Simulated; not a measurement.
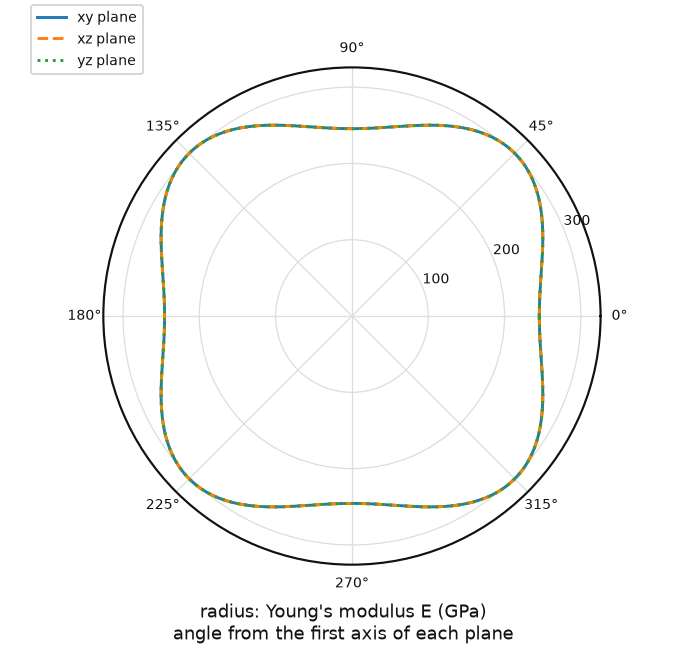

The plot gives the computed Young's modulus as a function of direction in the xy, xz and yz planes.

Calculation: plane-wave DFT, no spin polarisation; elastic constants in Voigt order on the axes of the given cell. Level: PBEsol.

> For which of these solids was it computed?
A. ZnS, F-43m (No. 216), 19.7 Å³/atom
B. BAs, F-43m (No. 216), 13.6 Å³/atom
C. BN, F-43m (No. 216), 6.0 Å³/atom

B, BAs: E along x, y, z: 246, 246, 246 GPa. The others give: BN, E along x, y, z: 707, 707, 707 GPa; ZnS, E along x, y, z: 58.8, 58.8, 58.8 GPa.

For BN, limits of the calculation: cell stressed by over 3 GPa; pulay correction over one gpa.

Cost: 3 timed runs behind this (PBEsol elastic-constant) took 6.8 to 12 s of wall time each, on 2 threads of Arm Neoverse V1 or Intel Xeon at 2.7 GHz. Shared hosts; development build.
